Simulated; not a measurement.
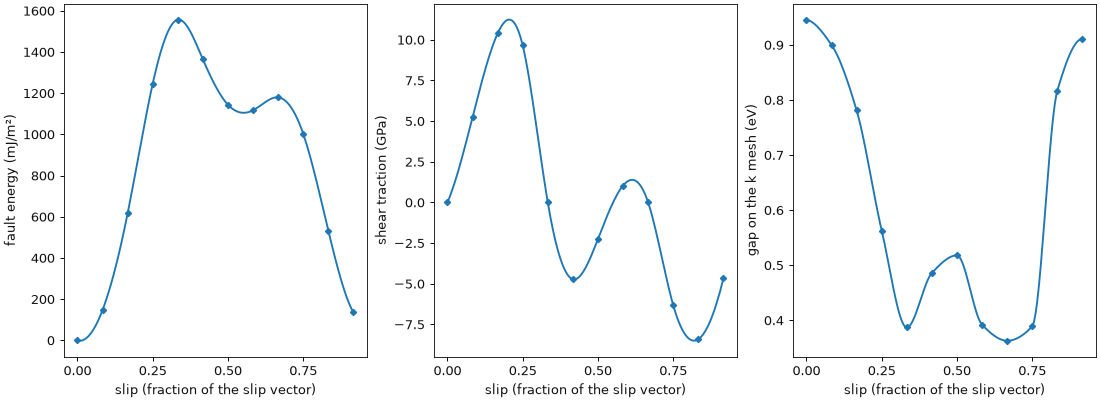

Figure. Fault energy, shear traction and gap on the k mesh against slip for InGaP₂, space group R3m (No. 160).

The highest fault energy among the points, a lower bound to the barrier to rigid slip along this vector, is 1560 mJ/m² at slip 0.333; a local minimum of 1120 mJ/m² at slip 0.583 lies on this line, which needn't make it a metastable fault. The shear traction goes from 0.00 GPa at slip 0.0000 to −4.67 GPa at 0.9167, not monotonically, with a high of 10.39 GPa at 0.1667 and a low of −8.41 GPa at 0.8333. The gap on the k mesh stays open and runs from 0.946 eV at slip 0.0000 to 0.911 eV at 0.9167, with its least value, 0.363 eV, at 0.6667. The spacing at cut is 2.58 Å.

Method: rigid slide of a crystal across a plane by tilting cell vector c, one fault a cell, unrelaxed, by plane-wave density functional theory with PAW datasets, free energies less that of the undisturbed cell; scalar-relativistic. Level: r2SCAN, no spin polarisation.

wave cutoff 500 eV; k mesh 8×8×2; occupations Gaussian; smearing width 0.05 eV; k shift (0, 0, 0) (mesh steps); start as given; height of the cut 0 (fraction of cell vector c); slip vector (1, 1) (multiples of cell vectors a and b).

The given structure:
```xyz
12
Lattice="-2.0274 -3.5115 0.0000 2.0274 -3.5115 0.0000 0.0000 0.0000 19.9030" Properties=species:S:1:pos:R:3 pbc="T T T"
In    0.0000   -7.0230    5.3439
In    0.0000   -2.3410   11.9782
In    0.0000   -4.6820   18.6126
Ga    0.0000   -7.0230   15.2949
Ga    0.0000   -2.3410    2.0262
Ga    0.0000   -4.6820    8.6605
P     0.0000   -7.0230   17.6704
P     0.0000   -2.3410    4.4017
P     0.0000   -4.6820   11.0361
P     0.0000   -7.0230    7.9255
P     0.0000   -2.3410   14.5599
P     0.0000   -4.6820    1.2912
```

Note: reference crystal is not relaxed.

Timing: 12 of the runs behind this (r2SCAN single point; inputs of 12 atoms) needed 28 to 82 s of wall time each (median 61 s), on 2 threads of virtual AMD Turin (Zen 5). Launch command: `dft run input.yaml --threads 2 --pin off --max-ram 5120MiB --backend cpu --events-out ev --progress --plain --runs-dir out`. The hosts were shared, so the times are rough. The program was a development build.
